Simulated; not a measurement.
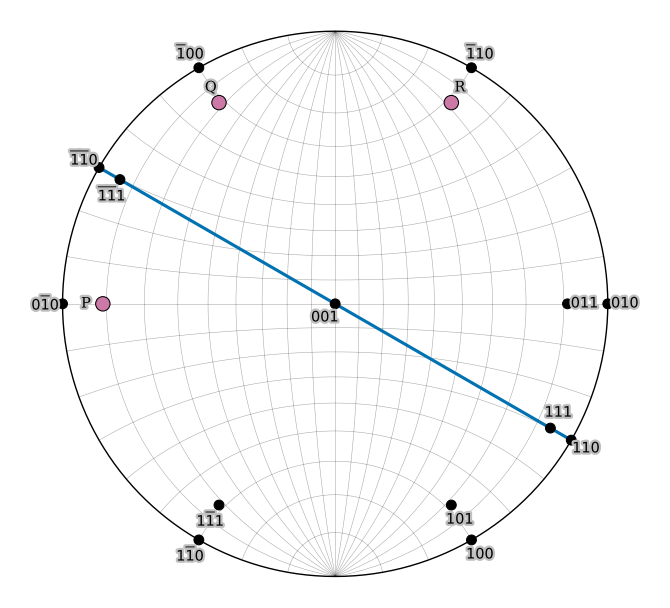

For Ca2NCl, the input geometry of an electronic-structure calculation (not necessarily at equilibrium): stereographic projection of plane normals (upper hemisphere) centred on (0 0 1). All values are computed from the atomic coordinates in the standard setting (tolerance 0.002 Å).

a = 3.658 Å, b = 3.658 Å, c = 19.726 Å, α = 90.00°, β = 90.00°, γ = 120.00°.

Q: Index the poles marked P, Q, R.

A: P is (0 −1 1), in four indices (0 −1 1 1), 80.9° from the centre; Q is (−1 0 1), in four indices (−1 0 1 1), 80.9° from the centre; R is (−1 1 1), in four indices (−1 1 0 1), 80.9° from the centre.

Q: Which zone does the coloured great circle trace?

A: The zone [1 −1 0]: its poles satisfy h − k = 0.

Q: What is the angle between the normals of (1 0 1) and (−1 0 0), and what are their d_hkl = 1/|g|?

A: 170.9°; d = 3.128 Å and 3.168 Å.

The PBEsol single point behind this (4 atoms in its input) needed 18 s of wall time on one thread (processor not recorded). The program was a development build.
